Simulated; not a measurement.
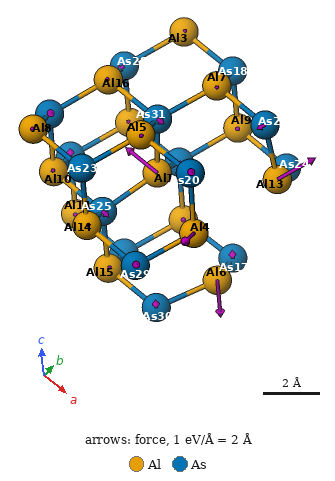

Starting geometry of a defect cell of composition Al16As15 (cell charge +3) with the computed forces as purple arrows. Style: ball-and-stick. Shown: the atoms within 5.8 Å of the atom that moves most (axes of the cell of the calculation (origin shifted)), slightly off an axis.

Case: As vacancy (site c), charge +3, atoms relaxed at the host's cell.

The calculation used DFT PBE, scalar-relativistic, plane waves, PAW. Set-up: plane-wave cutoff 420 eV; k-point mesh 2 × 2 × 2; occupations gaussian; smearing width 0.01 eV; mesh shifted by (0.5, 0.5, 0.5); no spin polarisation; atoms relaxed in a fixed cell; force threshold 0.025 eV/Å; at most 45 steps.

**Is this structure relaxed? If not, where do the atoms go?**

It isn't relaxed: the largest force vector, on Al atoms, is 0.81 eV/Å. The atoms end up moving mostly along the starting forces (cosine between the two patterns 0.89). The energy falls by 0.462 eV per cell of the calculation in 3 geometry steps. The largest force component goes from 0.47 to 0.008 eV/Å. The largest moves, 0.29 Å, are those of Al atoms. By element the largest moves are Al 0.29 Å, As 0.02 Å. The cell doesn't change. Some distances before and after: Al–As 2.461 → 2.437 Å, Al–As 2.435 → 2.411 Å. Bond angles that change, for instance: Al–As–Al 102.7° → 96.1°, As–Al–As 115.1° → 118.8°. The run took of the order of 4 core-minutes on a shared host.

Limits of the set-up: the cell is charged, on a uniform background, and energies carry no finite-size correction.
